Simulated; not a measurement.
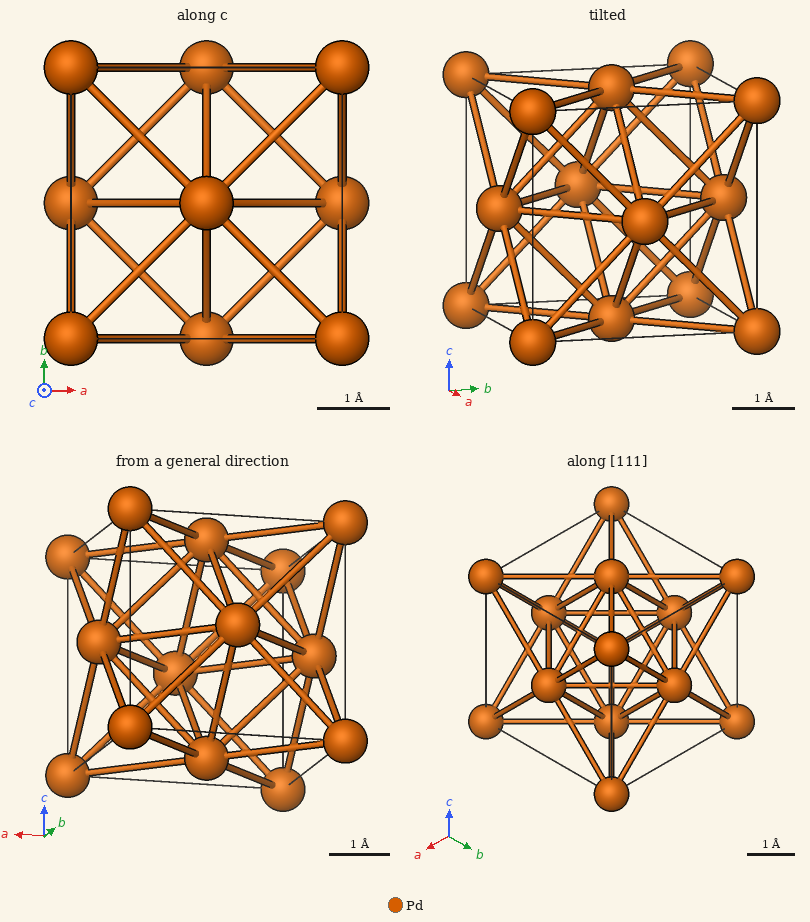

Drawn in the ball-and-stick manner and seen along the c axis, slightly off an axis, from a general direction and along [111]. The conventional unit cell is outlined; an atom on or near a face, edge or corner is repeated at each equivalent position.

Cell constants: a = 3.793 Å, b = 3.793 Å, c = 3.793 Å, α = 90.00°, β = 90.00°, γ = 90.00°.

**How many atoms make up the cell?**

4 (palladium), counting shared atoms by their share.

**Which of the Bravais lattices applies?**

Face-centred cubic.

**State the space group and its number.**

Fm-3m (No. 225), with Pd on 4a.

**Identify the structure type.**

Face-centred cubic (Cu type).

**Describe the bonded network.**

The bonds build a three-dimensional framework.

Its origin is a structure as deposited in the Crystallography Open Database. The cell was then strained or its atoms displaced on purpose. It was run through an electronic-structure code as a DFT input.

At this level of theory the run's own cell isn't at rest (compressed, at 28 GPa), so its distances can differ from those at equilibrium, the more so the softer the solid.

The PBE single point behind this needed 0.98 s (wall time) on one thread of Arm Neoverse N1, with a peak memory of 0.24 GiB. Launch command: `dft run input.yaml --threads 1 --pin off --max-ram 1536MiB --backend cpu --events-out ev --progress --plain --runs-dir out`. The host was shared with other jobs. The program was a development build.
